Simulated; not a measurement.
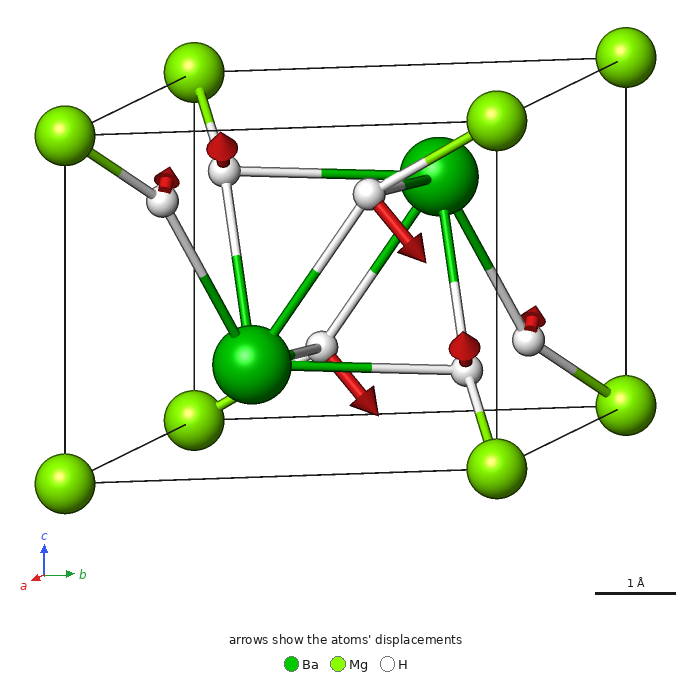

One vibrational mode of solid Ba$_{2}$MgH$_{6}$ at the zone centre. The red arrows give the relative displacements of the atoms. The picture is a ball-and-stick view of the cell of the calculation, seen slightly off an axis.

These are results of DFT PBEsol, scalar-relativistic, plane waves, PAW, not measurements. Settings: plane-wave cutoff 420 eV; k-point mesh 6 × 6 × 6; occupations gaussian; smearing width 0.05 eV; no spin polarisation.

Frequencies are those without the non-analytic (LO–TO) term.

Give the symmetry, activity and frequency of this mode.

Answer. This is the E_u mode (doubly degenerate; one member of the set is drawn) at 723 cm⁻¹, optical level 10 of 16, counted from below, infrared-active by symmetry. The Ba atoms stay at rest; the Mg atoms hardly move.

The PBEsol phonon run behind this took 68 s of wall time on 2 threads of Arm Neoverse V1, with a peak memory of 0.6 GiB. The host was shared with other jobs. The program was a development build.
